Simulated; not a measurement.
# Single-point calculation, with input and output: KNiF$_{3}$ (part 1 of 2)

The run: single-point calculation of KNiF$_{3}$ (Pm-3m, 5 atoms in the cell). Method and program: DFT LDA+U, scalar-relativistic, plane waves, PAW, Ueff = 2 eV on Ni atom 2 d, spin-polarised.

The structure derives from an entry of the Crystallography Open Database. It belongs to a series of runs on one base structure; here: ferromagnetic start, free, natural orbitals of the symmetric run filled by rank. Figures and captions count atoms from 1; the log counts them from 0 in places.

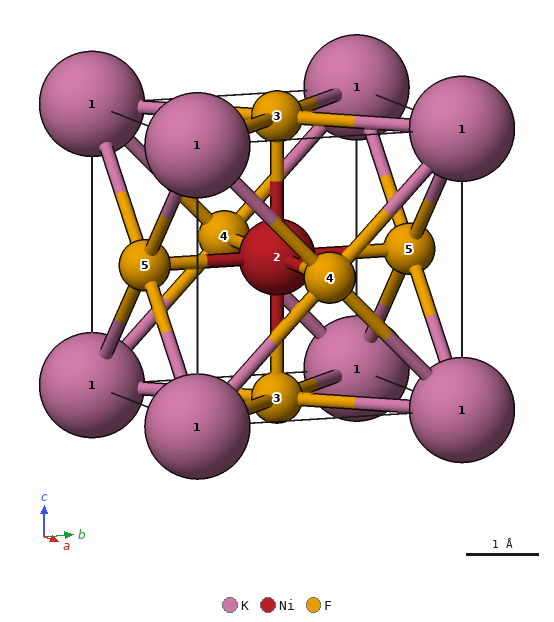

*The structure (ball-and-stick view of the cell of the calculation, seen slightly off an axis; atoms are numbered from 1 in the order of the input).*

## Results in brief

```json
{"quantity": "outcome", "value": "converged"}
{"quantity": "space group (tolerance 0.01 Å)", "value": "Pm-3m (221)"}
{"quantity": "electrons treated", "value": "48"}
{"quantity": "free energy", "value": "−9652.7899 eV"}
{"quantity": "Fermi energy", "value": "6.162 eV"}
{"quantity": "gap on the k-point mesh", "value": "1.42 eV"}
{"quantity": "net moment of the cell", "value": "2.00 μB"}
{"quantity": "integrated absolute moment", "value": "2.03 μB"}
{"quantity": "pressure", "value": "−5.00 GPa"}
{"quantity": "largest force (length of the vector)", "value": "under 0.001 eV/Å"}
{"quantity": "hardware", "value": "4 threads of Arm Neoverse V1, 24 GiB of memory available, shared host"}
{"quantity": "wall time", "value": "2.6 s (CPU time 9.2 s)"}
{"quantity": "peak memory", "value": "0.36 GiB"}
```

## The input
```yaml
crystal:
  lattice:
    - [4.0, 0.0, 0.0]
    - [0.0, 4.0, 0.0]
    - [0.0, 0.0, 4.0]
  atoms:
    - { symbol: K, position: [0.0, 0.0, 0.0] }
    - { symbol: Ni, position: [0.5, 0.5, 0.5], spin: 2.0 }
    - { symbol: F, position: [0.5, 0.5, 0.0] }
    - { symbol: F, position: [0.0, 0.5, 0.5] }
    - { symbol: F, position: [0.5, 0.0, 0.5] }
basis:
  ecutwfc: 420
  ecutrho_ratio: 4
kpoints:
  mp_grid: { grid: [5, 5, 5] }
hamiltonian:
  xc: lda
  hubbard:
    sites:
      - { site: 1, l: d, u_eff: 2.0, starting_ns: [{ spin: up, occupation_matrix: s1up }, { spin: down, occupation_matrix: s1down }] }
    occupation_matrices:
      s1up:
        matrix:
          - [0.97, 0.0, 0.0, 0.0, 0.0]
          - [0.0, 0.97, 0.0, 0.0, 0.0]
          - [0.0, 0.0, 0.97, 0.0, 0.0]
          - [0.0, 0.0, 0.0, 0.97, 0.0]
          - [0.0, 0.0, 0.0, 0.0, 0.97]
      s1down:
        matrix:
          - [0.02, 0.0, 0.0, 0.0, 0.0]
          - [0.0, 0.97, 0.0, 0.0, 0.0]
          - [0.0, 0.0, 0.97, 0.0, 0.0]
          - [0.0, 0.0, 0.0, 0.02, 0.0]
          - [0.0, 0.0, 0.0, 0.0, 0.97]
    ns_hold: { iters: 10 }
scf:
  occupations: { method: gaussian, width: 0.05 }
  lower_state_search: "off"
  max_iter: 150
output:
  forces: true
  stress: true
  eigenvalues: true
  populations: true
  hubbard: { sites: [{ site: 1, l: d }] }
  write_density: true
  write_potential: true
  elf: true
  volumetric_format: npy
magnetization:
  spin_polarized: true
```

Launched with:
```bash
dft run input.yaml --threads 4 --pin off --max-ram 6144MiB --backend cpu --events-out ev --progress --plain --runs-dir out
```

## Log
```
K: projections on atomic orbitals take those of the free atom [Ne] 3s2 3p6 4s1, of charge +0.00 (hamiltonian.pseudopotentials.projection_atoms); the dataset's partial waves leave at most 2.3e-7 of an orbital's norm unspanned inside its sphere
Ni: projections on atomic orbitals take those of the free atom [Ne] 3s2 3p6 3d8 4s2, of charge +0.00 (hamiltonian.pseudopotentials.projection_atoms); the dataset's partial waves leave at most 1.6e-6 of an orbital's norm unspanned inside its sphere
F: projections on atomic orbitals take those of the free atom [He] 2s2 2p5, of charge +0.00 (hamiltonian.pseudopotentials.projection_atoms); the dataset's partial waves leave at most 1.6e-8 of an orbital's norm unspanned inside its sphere
Engine: dft, aarch64-unknown-linux-gnu
Pseudopotentials: kind: paw
Pseudopotential: K, paw, valence charge 9, recommended cutoff 420 eV (normal), K.paw
Pseudopotential: Ni, paw, valence charge 18, recommended cutoff 420 eV (normal), Ni.paw
Pseudopotential: F, paw, valence charge 7, recommended cutoff 420 eV (normal), F.paw
Functional definition: SPW92
  exchange = slater_x
  correlation = pw_c
Crystal: 5 atoms, lattice volume = 64.000 Å³
Basis set: ecut = 420 eV, 1237 PW (Γ)
Bands: 30, of which v1, the nominal top of the filled ones, is band 24 counted from 1 (23 counted from 0)
Symmetry: 48 space group operations
Space group: Pm-3m (ITA 221), of the structure as read, at distance tolerance 4.0e-5 Å
Magnetic group: BNS 221.92 (UNI 1594), of the structure as read, at distance tolerance 4.0e-5 Å
k-points: 10 of 125
Non-local potential: K, projectors of the file, l = 0: 3, l = 1: 2, l = 2: 2
Non-local potential: Ni, projectors of the file, l = 0: 3, l = 1: 2, l = 2: 3, l = 3: 1
Non-local potential: F, projectors of the file, l = 0: 2, l = 1: 2, l = 2: 1
PAW form: soft (Blöchl's): semilocal exchange-correlation on the pseudo side does not see the compensation charge
PAW frozen core: K, regenerated for the run's functional, and the local potential with it (the file was generated under x = pbe(κ = 0.804, μ = 0.2195149727645171), c = pbe(β = 0.06672455060314922))
PAW frozen core: Ni, regenerated for the run's functional, and the local potential with it (the file was generated under x = pbe(κ = 0.804, μ = 0.2195149727645171), c = pbe(β = 0.06672455060314922))
PAW frozen core: F, regenerated for the run's functional, and the local potential with it (the file was generated under x = pbe(κ = 0.804, μ = 0.2195149727645171), c = pbe(β = 0.06672455060314922))
PAW one-centre angular grid: K, 110 points (default); XC on 64 Gauss nodes
PAW one-centre angular grid: Ni, 590 points (default); XC on 64 Gauss nodes
PAW one-centre angular grid: F, 110 points (default); XC on 64 Gauss nodes
Initial density: superposition of atomic densities (chi_scale 0.1, normalization cell, long waves kept (reshape's long-wave potential 0.00 eV rms))
Starting moments: Σ|m| = 2 μB on 1 of 5 sites
Initial wavefunctions: pseudopotential atomic-orbital guess
Functional: x = slater, c = lda
SCF iter   1: F=—  HF=-9671.212533 eV  |F-HF|=—  |Δ(HF+E_count)|=         —  Δρ=3.29e-1 (↑1.43e-1 ↓3.29e-1)  dr2=1.05e2  dr2_m=7.09e0  M=0.517 μB ∫|m|=0.533 μB  β_m=0.30  ethr=3.10e-3  ⟨swp⟩=6.3  Hψ=2623  notcnv=0
preconditioner: auto → Kerker (q_TF=auto, 2.601 Å⁻¹)  [metal: Δε(μ)=0.010 eV  Ē_g=14.900 eV  σ=0.050 eV  W_gap=0.12  n_scr=18 (ndim 8)  ℏωp=28.6 eV  f_vac=0.014  D(μ)=9.61/eV (n_scr^D=170)]
spin=Collinear: Kerker preconditioning applied to the charge; magnetization (m = ρ↑ − ρ↓) channel mixes plain (no charge-response kernel on spin).
SCF iter   2: F=—  HF=-9653.661275 eV  |F-HF|=—  |Δ(HF+E_count)|=    1.76e1  Δρ=7.57e-2 (↑3.29e-2 ↓7.57e-2)  dr2=2.12e0  dr2_m=9.12e-1  M=1.999 μB ∫|m|=2.014 μB  β_m=1.00  ethr=3.10e-3  ⟨swp⟩=3.8  Hψ=1645  notcnv=0  defer=22
preconditioner: auto → Resta (q_TF=auto, 2.601 Å⁻¹)  ε∞=4.8  [insulator: Δε(μ)=0.197 eV  Ē_g=14.583 eV  σ=0.050 eV  W_gap=0.99  n_scr=18 (ndim 8)  ℏωp=28.6 eV  f_vac=0.014  D(μ)=0.07/eV (n_scr^D=0)  ε∞_Penn≈4.8]
spin=Collinear: Resta preconditioning applied to the charge; magnetization (m = ρ↑ − ρ↓) channel mixes plain (no charge-response kernel on spin).
SCF iter   3: F=—  HF=-9652.667716 eV  |F-HF|=—  |Δ(HF+E_count)|=   9.94e-1  Δρ=2.70e-2 (↑2.70e-2 ↓2.64e-2)  dr2=1.15e0  dr2_m=2.19e-3  M=2.000 μB ∫|m|=2.025 μB  β_m=1.00  ethr=3.10e-3  ⟨swp⟩=2.6  Hψ=1342  notcnv=0  defer=28
SCF iter   4: F=—  HF=-9652.557561 eV  |F-HF|=—  |Δ(HF+E_count)|=   1.10e-1  Δρ=1.10e-2 (↑1.10e-2 ↓7.83e-3)  dr2=1.65e-1  dr2_m=8.83e-3  M=2.000 μB ∫|m|=2.030 μB  β_m=1.00  ethr=2.40e-3  ⟨swp⟩=3.0  Hψ=1352  notcnv=0  defer=29
SCF iter   5: F=—  HF=-9652.663707 eV  |F-HF|=—  |Δ(HF+E_count)|=   1.06e-1  Δρ=1.05e-2 (↑5.69e-3 ↓1.05e-2)  dr2=9.71e-2  dr2_m=5.94e-3  M=2.000 μB ∫|m|=2.033 μB  β_m=1.00  ethr=3.44e-4  ⟨swp⟩=3.6  Hψ=1325  notcnv=0  defer=29
SCF iter   6: F=—  HF=-9652.696925 eV  |F-HF|=—  |Δ(HF+E_count)|=   3.32e-2  Δρ=2.69e-3 (↑2.69e-3 ↓2.55e-3)  dr2=1.65e-2  dr2_m=3.92e-5  M=2.000 μB ∫|m|=2.031 μB  β_m=0.30  ethr=2.02e-4  ⟨swp⟩=2.2  Hψ=872  notcnv=0  defer=27
Mixer restart at iter 6: flushing history
spin-set hold released at iteration 6 (site moments contracting): the magnetisation degrees of freedom join the quasi-Newton model from the next iteration; the mixer history was flushed
SCF iter   7: F=—  HF=-9652.727271 eV  |F-HF|=—  |Δ(HF+E_count)|=   3.03e-2  Δρ=1.92e-3 (↑1.88e-3 ↓1.92e-3)  dr2=1.01e-2  dr2_m=1.74e-5  M=2.000 μB ∫|m|=2.031 μB  β_m=0.65  ethr=3.44e-5  ⟨swp⟩=1.5  Hψ=629  notcnv=0  defer=27
SCF iter   8: F=—  HF=-9652.755981 eV  |F-HF|=—  |Δ(HF+E_count)|=   2.87e-2  Δρ=7.92e-4 (↑7.63e-4 ↓7.92e-4)  dr2=1.07e-3  dr2_m=1.67e-5  M=2.000 μB ∫|m|=2.032 μB  β_m=0.72  ethr=2.11e-5  ⟨swp⟩=2.1  Hψ=1131  notcnv=0  defer=27
SCF iter   9: F=—  HF=-9652.755875 eV  |F-HF|=—  |Δ(HF+E_count)|=   1.06e-4  Δρ=4.15e-4 (↑3.38e-4 ↓4.15e-4)  dr2=3.90e-4  dr2_m=3.49e-6  M=2.000 μB ∫|m|=2.032 μB  β_m=0.72  ethr=2.23e-6  ⟨swp⟩=2.0  Hψ=1163  notcnv=0  defer=27
SCF iter  10: F=—  HF=-9652.755735 eV  |F-HF|=—  |Δ(HF+E_count)|=   1.40e-4  Δρ=1.82e-4 (↑1.29e-4 ↓1.82e-4)  dr2=4.30e-5  dr2_m=1.16e-6  M=2.000 μB ∫|m|=2.032 μB  β_m=0.72  ethr=8.12e-7  ⟨swp⟩=2.0  Hψ=1048  notcnv=0  defer=27
SCF iter  11: F=—  HF=-9652.755714 eV  |F-HF|=—  |Δ(HF+E_count)|=   2.09e-5  Δρ=7.64e-5 (↑7.64e-5 ↓5.12e-5)  dr2=5.93e-6  dr2_m=1.71e-7  M=2.000 μB ∫|m|=2.033 μB  β_m=0.72  ethr=8.95e-8  ⟨swp⟩=2.0  Hψ=1122  notcnv=0  defer=27
Mixer restart at iter 11: flushing history
SCF iter  12: F=—  HF=-9652.755863 eV  |F-HF|=—  |Δ(HF+E_count)|=         —  Δρ=8.61e-5 (↑8.61e-5 ↓5.91e-5)  dr2=6.89e-6  dr2_m=1.80e-7  M=2.000 μB ∫|m|=2.033 μB  β_m=0.72  ethr=1.24e-8  ⟨swp⟩=1.0  Hψ=574  notcnv=0  defer=27
SCF iter  13: F=—  HF=-9652.786801 eV  |F-HF|=—  |Δ(HF+E_count)|=   3.09e-2  Δρ=1.33e-3 (↑4.20e-5 ↓1.33e-3)  dr2=8.71e-4  dr2_m=2.49e-4  M=2.000 μB ∫|m|=2.032 μB  β_m=0.86  ethr=1.24e-8  ⟨swp⟩=2.2  Hψ=1101  notcnv=0  defer=27
SCF iter  14: F=—  HF=-9652.790522 eV  |F-HF|=—  |Δ(HF+E_count)|=   3.72e-3  Δρ=1.22e-3 (↑1.14e-3 ↓1.22e-3)  dr2=1.68e-3  dr2_m=6.09e-6  M=2.000 μB ∫|m|=2.033 μB  β_m=0.68  ethr=1.24e-8  ⟨swp⟩=3.0  Hψ=1577  notcnv=0  defer=27
SCF iter  15: F=—  HF=-9652.789962 eV  |F-HF|=—  |Δ(HF+E_count)|=   5.61e-4  Δρ=4.43e-4 (↑8.97e-5 ↓4.43e-4)  dr2=1.42e-4  dr2_m=2.31e-5  M=2.000 μB ∫|m|=2.033 μB  β_m=0.70  ethr=1.24e-8  ⟨swp⟩=3.0  Hψ=1587  notcnv=0  defer=27
SCF iter  16: F=—  HF=-9652.789924 eV  |F-HF|=—  |Δ(HF+E_count)|=   3.81e-5  Δρ=5.54e-5 (↑3.49e-5 ↓5.54e-5)  dr2=4.11e-6  dr2_m=3.78e-7  M=2.000 μB ∫|m|=2.033 μB  β_m=0.83  ethr=1.24e-8  ⟨swp⟩=2.1  Hψ=1076  notcnv=0  defer=27
SCF iter  17: F=—  HF=-9652.789923 eV  |F-HF|=—  |Δ(HF+E_count)|=   4.92e-7  Δρ=3.20e-5 (↑3.20e-5 ↓2.65e-5)  dr2=1.47e-6  dr2_m=1.28e-8  M=2.000 μB ∫|m|=2.033 μB  β_m=0.75  ethr=8.57e-9  ⟨swp⟩=2.1  Hψ=955  notcnv=0  defer=27
iter 18 met the thresholds in force, and the SCF goes on: an eigenvalue changes by 1.09 meV, over its tolerance of 0.50 meV (output.eigenvalues, Limitations)
SCF iter  18: F=-9652.789922 eV  HF=-9652.789922 eV  |F-HF|=2.29e-8  |Δ(HF+E_count)|=   5.40e-7  Δρ=6.32e-6 (↑3.22e-6 ↓6.32e-6)  dr2=5.85e-8  dr2_m=3.41e-9  M=2.000 μB ∫|m|=2.033 μB  β_m=0.88  ethr=2.08e-10  ⟨swp⟩=12.3  Hψ=4373  notcnv=0
iter 19 met the thresholds in force, and the SCF goes on: an eigenvalue changes by 0.38 meV, over its tolerance of 0.07 meV (output.eigenvalues, Limitations)
SCF iter  19: F=-9652.789922 eV  HF=-9652.789922 eV  |F-HF|=5.93e-9  |Δ(HF+E_count)|=   4.57e-9  Δρ=1.74e-6 (↑1.74e-6 ↓1.59e-6)  dr2=9.63e-9  dr2_m=1.73e-11  M=2.000 μB ∫|m|=2.033 μB  β_m=1.00  ethr=1.22e-10  ⟨swp⟩=5.0  Hψ=3174  notcnv=0
Mixer restart at iter 19: flushing history
SCF iter  20: F=-9652.789922 eV  HF=-9652.789922 eV  |F-HF|=2.06e-8  |Δ(HF+E_count)|=   2.93e-9  Δρ=4.06e-6 (↑2.71e-6 ↓4.06e-6)  dr2=1.82e-8  dr2_m=4.45e-10  M=2.000 μB ∫|m|=2.033 μB  ethr=2.01e-11  ⟨swp⟩=4.5  Hψ=3182  notcnv=0
SCF 1 converged in 20 iterations: F = -9652.789922 eV  dr2 = 1.82e-8
  greatest PAW one-centre occupation: 1.003 electrons in one spin orbital (limit 2), on the Ni atom at site 1 (counted from 0), in its partial waves of l = 1
```
